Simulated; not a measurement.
## Run report: AlAs, geometry relaxation

- system: AlAs (12 atoms in the cell)
- method: DFT PBE, scalar-relativistic, plane waves, PAW, no spin polarisation

The structure derives from a Materials Project entry. It belongs to a series of runs on one base structure; here: 0 of 6 As sites taken by N, cell and atoms relaxed.

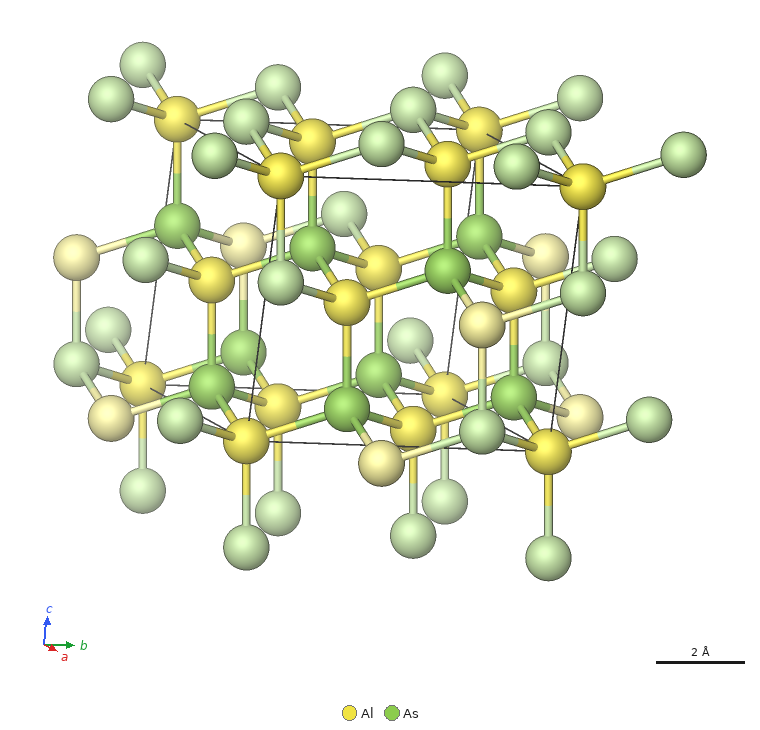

**Figure 1.** The starting structure (ball-and-stick view of the cell of the calculation, seen slightly off an axis; neighbours outside the cell are drawn fainter). Near neighbours in the crystal (not all of them lie inside the picture): Al has 4 As at 2.48 Å; As has 4 Al at 2.48 Å.

Input
```yaml
crystal:
  lattice:
    - [-2.8639561595, -2.8639561595, 5.727912319]
    - [2.8639561595, -5.727912319, 2.8639561595]
    - [2.8639561595, 2.8639561595, 5.727912319]
  atoms:
    - { symbol: Al, position: [0.3333333333, 0.3333333333, 0.0] }
    - { symbol: Al, position: [0.6666666667, 0.6666666667, 0.0] }
    - { symbol: Al, position: [0.0, 1.0, 0.0] }
    - { symbol: Al, position: [0.5, 1.0, 0.5] }
    - { symbol: Al, position: [0.8333333333, 0.3333333333, 0.5] }
    - { symbol: Al, position: [0.1666666667, 0.6666666667, 0.5] }
    - { symbol: As, position: [0.625, 0.0, 0.125] }
    - { symbol: As, position: [0.9583333333, 0.3333333333, 0.125] }
    - { symbol: As, position: [0.2916666667, 0.6666666667, 0.125] }
    - { symbol: As, position: [0.7916666667, 0.6666666667, 0.625] }
    - { symbol: As, position: [0.125, 0.0, 0.625] }
    - { symbol: As, position: [0.4583333333, 0.3333333333, 0.625] }
basis:
  ecutwfc: 420
kpoints:
  mp_grid: { grid: [6, 6, 6] }
hamiltonian:
  xc: pbe
scf:
  occupations: { method: gaussian, width: 0.02 }
output:
  forces: true
  stress: true
  eigenvalues: true
relax:
  adjacent_minimum: "off"
  f_tol: 0.015
  max_steps: 60
  cell: { stress_tol: 0.15 }
```

Launch command:
```bash
dft run input.yaml --threads 2 --pin off --max-ram 5120MiB --backend cpu --events-out ev --progress --plain --runs-dir out
```

The program's output
```
Engine: dft, x86_64-unknown-linux-gnu
Pseudopotentials: kind: paw
Pseudopotential: Al, paw, valence charge 3, recommended cutoff 420 eV (normal), Al.paw
Pseudopotential: As, paw, valence charge 15, recommended cutoff 420 eV (normal), As.paw
Functional definition: PBE
  parameter kappa = 0.804
  parameter beta = 0.06672455060314922
  exchange = pbe_x(kappa = kappa, mu = beta*pi^2/3)
  correlation = pbe_c(beta = beta)
Crystal: 12 atoms, lattice volume = 281.890 Å³
Basis set: ecut = 420 eV, 5527 PW (Γ), exchange–correlation on 96×96×96 points (8 copies of the dense FFT grid, shifted against one another)
Bands: 66, of which v1, the nominal top of the filled ones, is band 54 counted from 1 (53 counted from 0)
Symmetry: 12 space group operations
Space group: F-43m (ITA 216), of the structure as read, at distance tolerance 6.6e-5 Å
k-points: 68 of 216 (time reversal used)
Non-local potential: Al, projectors of the file, l = 0: 2, l = 1: 2, l = 2: 1
Non-local potential: As, projectors of the file, l = 0: 2, l = 1: 2, l = 2: 3, l = 3: 1
PAW form: soft (Blöchl's): semilocal exchange-correlation on the pseudo side does not see the compensation charge
PAW one-centre angular grid: Al, 110 points (default); XC on 64 Gauss nodes
PAW one-centre angular grid: As, 590 points (default); XC on 64 Gauss nodes
Initial density: superposition of atomic densities (neutral atoms: chi_scale 0, normalization atom), corrected by the library's trained network
Initial wavefunctions: pseudopotential atomic-orbital guess
Functional: x = pbe(κ = 0.804, μ = 0.2195149727645171), c = pbe(β = 0.06672455060314922)
SCF iter   1: F=—  HF=-32367.701613 eV  |F-HF|=—  |Δ(HF+E_count)|=         —  Δρ=1.84e-3  dr2=1.81e-2  ethr=1.77e-3  ⟨swp⟩=6.9  Hψ=17700  notcnv=0  defer=5
preconditioner: auto → Resta (q_TF=auto, 2.325 Å⁻¹)  ε∞=4.5  [insulator: Δε(μ)=1.477 eV  Ē_g=8.244 eV  σ=0.020 eV  W_gap=1.00  n_scr=62 (ndim 8)  ℏωp=15.3 eV  f_vac=0.009  D(μ)=0.00/eV (n_scr^D=0)  ε∞_Penn≈4.5]
SCF iter   2: F=—  HF=-32367.696744 eV  |F-HF|=—  |Δ(HF+E_count)|=   4.87e-3  Δρ=9.46e-4  dr2=4.93e-3  ethr=1.68e-5  ⟨swp⟩=2.1  Hψ=5951  notcnv=0  defer=351
SCF iter   3: F=—  HF=-32367.696078 eV  |F-HF|=—  |Δ(HF+E_count)|=   6.66e-4  Δρ=2.13e-4  dr2=1.94e-4  ethr=4.56e-6  ⟨swp⟩=2.0  Hψ=6207  notcnv=0  defer=351
SCF iter   4: F=—  HF=-32367.696229 eV  |F-HF|=—  |Δ(HF+E_count)|=   1.51e-4  Δρ=9.75e-5  dr2=5.19e-5  ethr=1.80e-7  ⟨swp⟩=2.0  Hψ=7809  notcnv=0  defer=351
SCF iter   5: F=—  HF=-32367.696209 eV  |F-HF|=—  |Δ(HF+E_count)|=   2.01e-5  Δρ=4.14e-5  dr2=6.79e-6  ethr=4.80e-8  ⟨swp⟩=2.0  Hψ=7809  notcnv=0  defer=351
SCF iter   6: F=—  HF=-32367.696323 eV  |F-HF|=—  |Δ(HF+E_count)|=   1.15e-4  Δρ=1.07e-5  dr2=3.11e-7  ethr=6.28e-9  ⟨swp⟩=2.0  Hψ=7809  notcnv=0  defer=351
SCF iter   7: F=-32367.696324 eV  HF=-32367.696323 eV  |F-HF|=6.97e-9  |Δ(HF+E_count)|=   3.51e-7  Δρ=1.64e-6  dr2=8.60e-9  ethr=9.26e-11  ⟨swp⟩=9.6  Hψ=18206  notcnv=0
SCF 1 converged in 7 iterations: F = -32367.696324 eV  dr2 = 8.60e-9
  greatest PAW one-centre occupation: 0.999 electrons in one spin orbital (limit 2), on the As atom at site 11 (counted from 0), in its partial waves of l = 2
relax step   1: F+E_penalty+E_count = -32367.69632351 eV  Δ(F+E_penalty+E_count) = +0.000e0 eV  max|allowed force component| = 4.985e-5 eV/Å  Δτ_max = 0.0000 Å  P = +0.021 GPa  Ω = 281.890 Å³  (7 SCF iters, dr2 threshold 1.00e-7 eV, accepted)
Initial density: handed on by an earlier stage of this run
Initial wavefunctions: pseudopotential atomic-orbital guess (no wavefunctions were taken with the density)
iter 1 solved again at ethr=3.81e-8 eV; its pass at ethr=3.10e-3 eV (dr2=4.12e-5 eV) is discarded
SCF iter   1: F=—  HF=-32367.696151 eV  |F-HF|=—  |Δ(HF+E_count)|=         —  Δρ=2.84e-6  dr2=2.62e-8  ethr=3.81e-8  ⟨swp⟩=3.1  Hψ=28545  notcnv=0
preconditioner: auto → Resta (q_TF=auto, 2.325 Å⁻¹)  ε∞=4.4  [insulator: Δε(μ)=1.504 eV  Ē_g=8.259 eV  σ=0.020 eV  W_gap=1.00  n_scr=62 (ndim 8)  ℏωp=15.3 eV  f_vac=0.007  D(μ)=0.00/eV (n_scr^D=0)  ε∞_Penn≈4.4]
SCF iter   2: F=—  HF=-32367.696324 eV  |F-HF|=—  |Δ(HF+E_count)|=   1.73e-4  Δρ=1.06e-6  dr2=3.08e-9  ethr=2.43e-11  ⟨swp⟩=3.0  Hψ=9330  notcnv=0
SCF iter   3: F=—  HF=-32367.696324 eV  |F-HF|=—  |Δ(HF+E_count)|=   2.85e-9  Δρ=7.52e-7  dr2=1.53e-9  ethr=1.00e-12  ⟨swp⟩=6.3  Hψ=15039  notcnv=0
SCF iter   4: F=-32367.696324 eV  HF=-32367.696324 eV  |F-HF|=1.46e-11  |Δ(HF+E_count)|=   3.89e-9  Δρ=2.46e-7  dr2=1.33e-10  ethr=1.00e-12  ⟨swp⟩=4.0  Hψ=13663  notcnv=0
SCF 2 converged in 4 iterations: F = -32367.696324 eV  dr2 = 1.33e-10
relax step   2: F+E_penalty+E_count = -32367.69632351 eV  Δ(F+E_penalty+E_count) = -6.101e-9 eV  max|allowed force component| = 4.979e-5 eV/Å  Δτ_max = 0.0000 Å  P = +0.021 GPa  Ω = 281.890 Å³  stress off target by 2.14e-2 GPa  SCF on the basis re-selected at this cell (its energy is not comparable with the rows above)  (4 SCF iters)
```

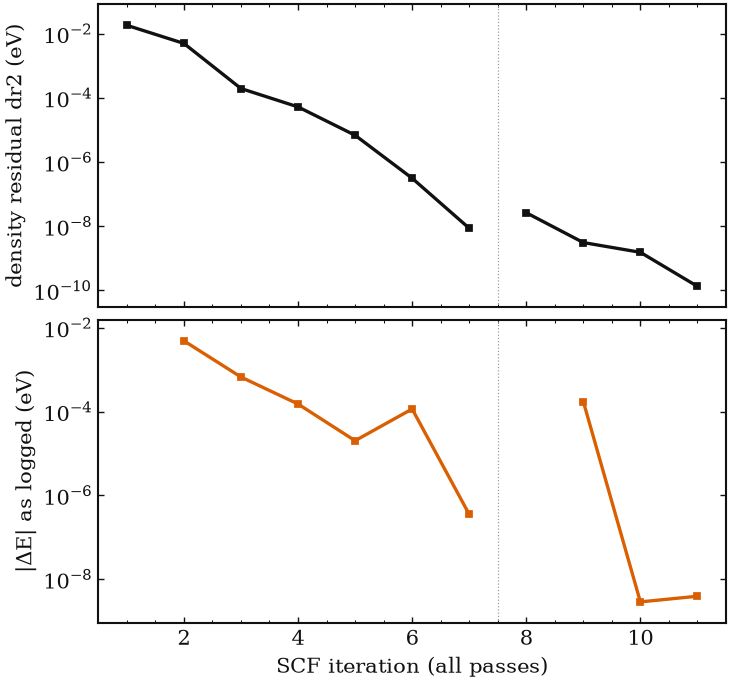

**Figure 2.** Convergence of the self-consistent field: density residual dr2 and size of the energy change against the SCF iteration. The dotted lines part the SCF passes of the relaxation: geometry steps, rejected trials and re-solves on a re-selected basis. The passes take 7 and 4 iterations.

```
basis re-selected at this cell: Δ(F+E_penalty+E_count) = -6.101e-9 eV, ΔP = +0.000 GPa vs the last step (what re-selecting the basis moved, of the pressure what is left beyond the Pulay correction that the steps carried, after the strain that the cell walked since its last selection, with what the two solves' SCF thresholds leave and, on support functions, any second-order correction that the steps lacked; it is no measure of the basis error at this ecutwfc). This SCF's stress stands 2.14e-2 GPa from its target on what of the cell is left free (relax.cell.stress_tol is 1.50e-1 GPa) and its largest allowed force component is 4.98e-5 eV/Å (relax.f_tol is 1.50e-2 eV/Å): within both
SCF converged after 4 iterations
Free energy (F): -32367.696324 eV
Harris-Foulkes:  -32367.696324 eV  (|F-HF|=1.46e-11)
Internal energy: -32367.696324 eV  (E = F + TS)
E sigma→0 (E₀):  -32367.696324 eV
Fermi energy:    6.737366 eV
--- Per-component energies (eV) ---
  E_band       = -1635.314014
  E_kinetic    = 754.688112
  E_local      = -12844.746521  (includes V_loc(G=0)·N_el)
  E_nonlocal   = -3960.254056
  E_hartree    = 6848.343281
  E_xc         = -711.852642
  E_vxc        = -647.033197  (∫ρ·V_xc dr)
  E_paw        = -13818.239037  (= ΣΔE_a)
  E_vpaw       = 1365.345394  (= ΣTr[D̂ρ^β])
  E_aug_tail   = 0.000040  (compensation charges beyond the density's cutoff)
  E_ewald      = -8635.635501
  E_smearing   = -0.000000  (= −TS)
  E_closure    = -0.000000  (closes the sum)
  Σ components = -32367.696324   (vs F -32367.696324, Δ=0.00e0)
--- Forces (eV/Å), atoms counted from 1 ---
  atom   1  Al    -0.00001342    -0.00001342    -0.00005014
  atom   2  Al    -0.00001342    -0.00001342    -0.00005014
  atom   3  Al    -0.00001342    -0.00001342    -0.00005014
  atom   4  Al    -0.00001342    -0.00001342    -0.00005014
  atom   5  Al    -0.00001342    -0.00001342    -0.00005014
  atom   6  Al    -0.00001342    -0.00001342    -0.00005014
  atom   7  As     0.00001250     0.00001250     0.00004943
  atom   8  As     0.00001250     0.00001250     0.00004943
  atom   9  As     0.00001250     0.00001250     0.00004943
  atom  10  As     0.00001250     0.00001250     0.00004943
  atom  11  As     0.00001250     0.00001250     0.00004943
  atom  12  As     0.00001250     0.00001250     0.00004943
  max |Σ_I F_I| component: 5.52e-6 eV/Å
--- Stress (GPa, compression-positive) ---
        0.021322      -0.000036      -0.000093
       -0.000036       0.021322      -0.000093
       -0.000093      -0.000093       0.021154
  P = ⅓ Tr σ = 0.0213 GPa (0.213 kbar)
--- Band table (eV; the first three rows and the last of 68) ---
  k-point 0: bands = ["-28.3868", "-28.3868", "-28.3868", "-28.3867", "-28.3867", "-28.3866", "-28.3865", "-28.3865", "-28.3862", "-28.3862", "-28.3861", "-28.3861", "-28.3859", "-28.3859", "-28.3856", "-28.3856", "-28.3855", "-28.3855", "-28.3775", "-28.3775", "-28.3775", "-28.3775", "-28.3775", "-28.3775", "-28.3773", "-28.3773", "-28.3771", "-28.3771", "-28.3771", "-28.3771", "-5.6844", "-4.3489", "-3.9627", "-3.9627", "-3.9624", "-3.9624", "0.5798", "0.9829", "0.9829", "1.0424", "1.0424", "2.6161", "2.6161", "2.9410", "2.9410", "4.0475", "4.0475", "4.5103", "4.5103", "5.1886", "5.1886", "5.9852", "5.9852", "5.9852", "7.7625", "8.0034", "8.5869", "8.5869", "9.8857", "9.8857", "10.2279", "10.2279", "10.2279", "10.4971", "10.4971", "10.6503"]
  k-point 1: bands = ["-28.3868", "-28.3868", "-28.3868", "-28.3866", "-28.3866", "-28.3866", "-28.3866", "-28.3866", "-28.3861", "-28.3861", "-28.3860", "-28.3860", "-28.3860", "-28.3860", "-28.3855", "-28.3855", "-28.3855", "-28.3855", "-28.3775", "-28.3775", "-28.3775", "-28.3775", "-28.3775", "-28.3774", "-28.3773", "-28.3773", "-28.3771", "-28.3771", "-28.3771", "-28.3771", "-5.6191", "-4.4791", "-3.9626", "-3.9626", "-3.9626", "-3.9626", "0.8580", "1.0114", "1.0114", "1.0114", "1.0114", "2.7606", "2.7606", "2.7606", "2.7606", "4.2927", "4.2927", "4.2927", "4.2927", "5.1957", "5.2288", "5.2288", "5.9120", "5.9120", "8.0604", "8.3178", "9.0356", "9.0356", "9.0356", "9.0356", "10.3275", "10.3604", "10.3604", "10.7014", "10.7014", "11.5958"]
  k-point 2: bands = ["-28.3868", "-28.3867", "-28.3867", "-28.3866", "-28.3866", "-28.3866", "-28.3865", "-28.3865", "-28.3863", "-28.3863", "-28.3862", "-28.3862", "-28.3859", "-28.3859", "-28.3856", "-28.3856", "-28.3855", "-28.3855", "-28.3775", "-28.3775", "-28.3775", "-28.3775", "-28.3774", "-28.3774", "-28.3773", "-28.3773", "-28.3771", "-28.3771", "-28.3771", "-28.3771", "-5.4291", "-4.7882", "-3.9627", "-3.9627", "-3.9624", "-3.9624", "0.9829", "0.9829", "1.0424", "1.0424", "1.6059", "2.6161", "2.6161", "2.9410", "2.9410", "3.9125", "4.0475", "4.0475", "4.5103", "4.5103", "5.3455", "5.3455", "5.7326", "5.7326", "8.2239", "8.5869", "8.5869", "8.6294", "9.8857", "9.8857", "10.4971", "10.4971", "10.6507", "10.6507", "10.8125", "10.8125"]
  k-point 67: bands = ["-28.3871", "-28.3870", "-28.3868", "-28.3867", "-28.3867", "-28.3867", "-28.3863", "-28.3863", "-28.3862", "-28.3862", "-28.3861", "-28.3860", "-28.3859", "-28.3858", "-28.3857", "-28.3856", "-28.3854", "-28.3854", "-28.3777", "-28.3777", "-28.3776", "-28.3775", "-28.3775", "-28.3775", "-28.3773", "-28.3772", "-28.3772", "-28.3770", "-28.3770", "-28.3769", "-4.9547", "-4.7938", "-4.4980", "-4.3715", "-3.8752", "-3.8589", "0.9090", "0.9856", "1.3054", "1.5152", "2.0340", "2.2789", "2.7517", "2.8748", "3.7773", "3.9498", "4.0741", "4.2249", "4.2654", "4.3863", "4.8394", "4.9175", "5.3571", "5.4272", "8.3599", "8.6935", "8.9483", "9.0732", "9.0831", "9.3709", "10.0784", "10.4321", "10.4526", "10.4761", "10.5040", "11.2564"]
--- Relaxed structure (1 steps of the walk, 1 accepted, 1 SCFs on fresh bases) ---
  F+E_penalty+E_count = -32367.69632351 eV   max|allowed force component| = 4.979e-5 eV/Å   (the final SCF, on the basis selected at the relaxed cell)
  cell:  # Å, volume = 281.8904 Å³
    - [-2.8639561595, -2.8639561595, 5.727912319]
    - [2.8639561595, -5.727912319, 2.8639561595]
    - [2.8639561595, 2.8639561595, 5.727912319]
  atoms:
    - { symbol: Al, position: [0.33333333333333337, 0.3333333333333333, 0.0] }
    - { symbol: Al, position: [0.6666666666666666, 0.6666666666666666, 0.0] }
    - { symbol: Al, position: [0.0, 1.0, 0.0] }
    - { symbol: Al, position: [0.5000000000000001, 1.0, 0.5000000000000001] }
    - { symbol: Al, position: [0.8333333333333335, 0.3333333333333333, 0.5] }
    - { symbol: Al, position: [0.16666666666666663, 0.6666666666666665, 0.5] }
    - { symbol: As, position: [0.625, 0.0, 0.12499999999999994] }
    - { symbol: As, position: [0.9583333333333334, 0.33333333333333326, 0.12499999999999989] }
    - { symbol: As, position: [0.2916666666666666, 0.6666666666666666, 0.125] }
    - { symbol: As, position: [0.7916666666666667, 0.6666666666666666, 0.625] }
    - { symbol: As, position: [0.12499999999999994, 0.0, 0.625] }
    - { symbol: As, position: [0.45833333333333337, 0.33333333333333326, 0.625] }
```

Trajectory as extended XYZ (Å, eV, eV/Å), 2 frames, from step=1 to step=2
```
12
Lattice="-2.8640 -2.8640 5.7279 2.8640 -5.7279 2.8640 2.8640 2.8640 5.7279" Properties=species:S:1:pos:R:3:forces:R:3 step=1 energy=-32367.69632 pressure_GPa=0.02
Al    0.0000   -2.8640    2.8640    0.0000   0.0000  -0.0001
Al    0.0000   -5.7279    5.7279    0.0000   0.0000  -0.0001
Al    2.8640   -5.7279    2.8640    0.0000   0.0000  -0.0001
Al    2.8640   -5.7279    8.5919    0.0000   0.0000  -0.0001
Al    0.0000   -2.8640    8.5919    0.0000   0.0000  -0.0001
Al    2.8640   -2.8640    5.7279    0.0000   0.0000  -0.0001
As   -1.4320   -1.4320    4.2959    0.0000   0.0000   0.0001
As   -1.4320   -4.2959    7.1599    0.0000   0.0000   0.0001
As    1.4320   -4.2959    4.2959    0.0000   0.0000   0.0001
As    1.4320   -4.2959   10.0238    0.0000   0.0000   0.0001
As    1.4320    1.4320    4.2959    0.0000   0.0000   0.0001
As    1.4320   -1.4320    7.1599    0.0000   0.0000   0.0001
12
Lattice="-2.8640 -2.8640 5.7279 2.8640 -5.7279 2.8640 2.8640 2.8640 5.7279" Properties=species:S:1:pos:R:3:forces:R:3 step=2 energy=-32367.69632 pressure_GPa=0.02
Al    0.0000   -2.8640    2.8640    0.0000   0.0000  -0.0001
Al    0.0000   -5.7279    5.7279    0.0000   0.0000  -0.0001
Al    2.8640   -5.7279    2.8640    0.0000   0.0000  -0.0001
Al    2.8640   -5.7279    8.5919    0.0000   0.0000  -0.0001
Al    0.0000   -2.8640    8.5919    0.0000   0.0000  -0.0001
Al    2.8640   -2.8640    5.7279    0.0000   0.0000  -0.0001
As   -1.4320   -1.4320    4.2959    0.0000   0.0000   0.0000
As   -1.4320   -4.2959    7.1599    0.0000   0.0000   0.0000
As    1.4320   -4.2959    4.2959    0.0000   0.0000   0.0000
As    1.4320   -4.2959   10.0238    0.0000   0.0000   0.0000
As    1.4320    1.4320    4.2959    0.0000   0.0000   0.0000
As    1.4320   -1.4320    7.1599    0.0000   0.0000   0.0000
```

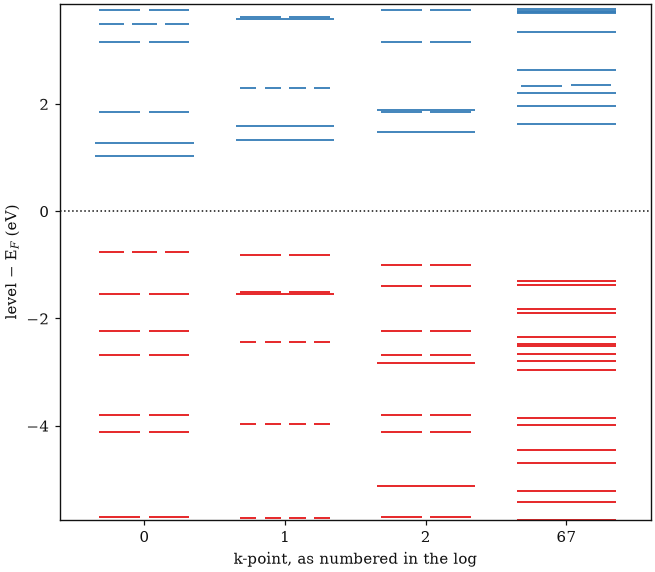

**Figure 3.** Kohn–Sham levels near the Fermi level (dotted) at the few k-points that the log prints; levels within 0.02 eV of each other stand side by side. Among these points the highest filled and lowest empty levels are 1.78 eV apart; the gap on the full mesh, 1.50 eV, has an edge at a point that isn't printed.

Summary

```json
{"quantity": "outcome", "value": "converged"}
{"quantity": "space group (tolerance 0.01 Å)", "value": "F-43m (216)"}
{"quantity": "electrons treated", "value": "108"}
{"quantity": "free energy", "value": "−32367.6963 eV"}
{"quantity": "Fermi energy", "value": "6.737 eV"}
{"quantity": "gap on the k-point mesh", "value": "1.50 eV"}
{"quantity": "pressure", "value": "0.02 GPa"}
{"quantity": "final volume", "value": "281.89 Å³"}
{"quantity": "largest force (length of the vector) at the end", "value": "under 0.001 eV/Å"}
{"quantity": "final cell", "value": "a = 7.015 Å, b = 7.015 Å, c = 7.015 Å, α = 80.41°, β = 70.53°, γ = 60.00°"}
{"quantity": "hardware", "value": "2 threads of Intel Xeon (Granite Rapids), 32 GiB of memory available, shared host"}
{"quantity": "wall time", "value": "57 s (CPU time 1.9 min)"}
{"quantity": "peak memory", "value": "1.2 GiB"}
```
